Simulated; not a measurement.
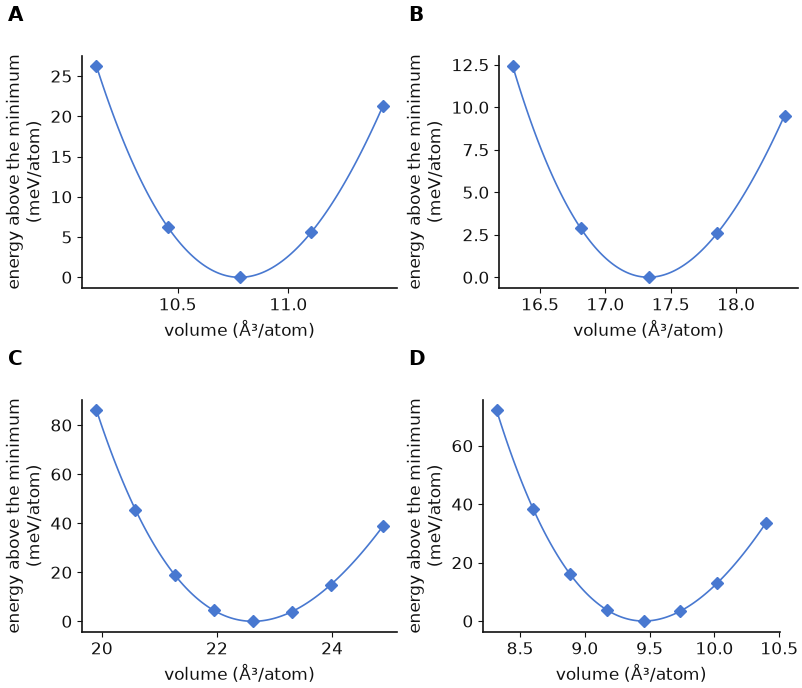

Each panel shows the energy above the minimum against volume for one of these solids: CdCu₂GeSe₄, I-42m (No. 121); MgO₂, Pa-3 (No. 205); Sc₃CoC₄, Immm (No. 71); TlNi₂S₂, I4/mmm (No. 139).

Calculation: third-order Birch-Murnaghan fit to density functional energies at scaled volumes of the given relaxed cell, shape and atoms relaxed at each volume (as far as symmetry leaves them free); energies count from the fitted minimum; plane waves with PAW datasets, Γ-centred k mesh. Level: PBEsol, no spin polarisation.

Which panel belongs to which solid?

A is Sc₃CoC₄ (energy above the minimum from 0.0 meV/atom to 26.2 meV/atom, V0 10.78 Å³/atom, B0 195 GPa); B is TlNi₂S₂ (energy above the minimum from 0.0 meV/atom to 12.4 meV/atom, V0 17.33 Å³/atom, B0 55.6 GPa); C is CdCu₂GeSe₄ (energy above the minimum from 0.0 meV/atom to 86.1 meV/atom, V0 22.62 Å³/atom, B0 66.1 GPa); D is MgO₂ (energy above the minimum from −0.1 meV/atom to 72.2 meV/atom, V0 9.454 Å³/atom, B0 135 GPa).

For CdCu₂GeSe₄, limits of the calculation: a crossing between the sampled k points may be missed; the gap is small or closes, and spin-orbit coupling could change it.

For Sc₃CoC₄, limits of the calculation: no spin polarisation, a magnetic state may lie lower.

For TlNi₂S₂, limits of the calculation: no spin polarisation, a magnetic state may lie lower.

Wall times, where recorded: PBEsol relaxation (7 runs, 12 atoms), 3.7 to 4.9 s each on 4 threads; PBEsol fixed-volume relaxation (15 runs, 5 to 8 atoms), 37 s to 3.7 min each on 2 threads; PBEsol cell relaxation (4 runs, 5 to 12 atoms), 18 s to 14 min each on 2 to 4 threads. They ran on various Arm Neoverse and Intel Xeon processors. This isn't a like-for-like benchmark. The hosts were shared with other jobs. The program was a development build.
